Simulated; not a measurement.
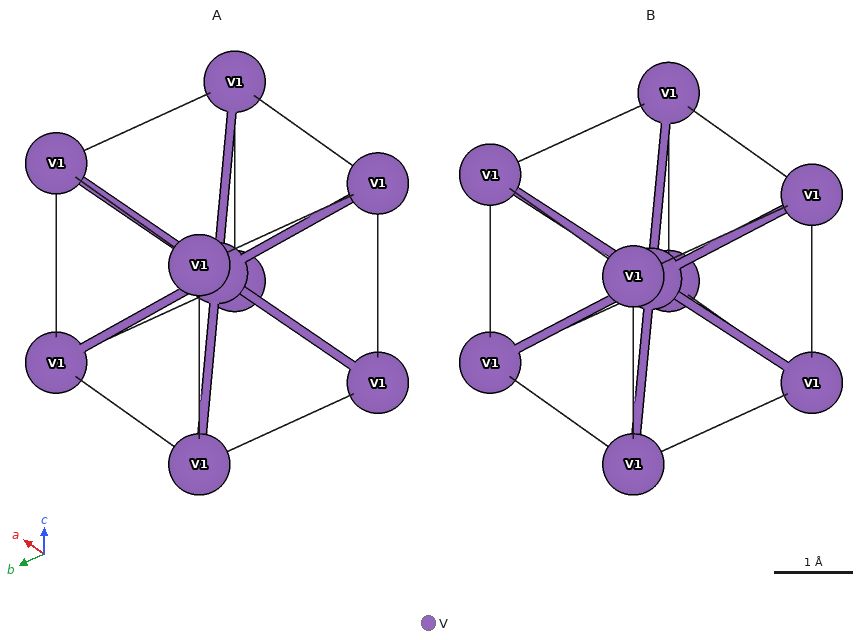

Two geometries of a crystal of V (set up in Im-3m): one is the relaxed structure, the other was perturbed away from it. A ball-and-stick model of the cell of the calculation, seen from a free direction.

Level of theory: DFT PBEsol, scalar-relativistic, plane waves, PAW. Set-up: plane-wave cutoff 420 eV; k-point mesh 14 × 14 × 14; occupations gaussian; smearing width 0.1 eV; no spin polarisation.

### Which one is perturbed?

Structure A is the perturbed one. Strain along c alone, +6.0 %, is applied. Symmetry leaves the atoms no freedom, so this is a single point. Among the bonded contacts that change: V–V 2.562 → 2.615 Å. The space group (tolerance 0.01 Å) goes from Im-3m (No. 229) to I4/mmm (No. 139). It costs 39.8 meV per atom. Pressure: −0.1 GPa before, −10.0 GPa after. The principal stresses (compression positive) are −14.8 GPa along c and −7.7 GPa across it. All forces vanish by symmetry.

Timing: of two of the runs behind this (PBEsol single point; inputs of 2 atoms), the shorter needed 4.2 s of wall time and the longer 11 s, on one thread (processor not recorded). The program was a development build.
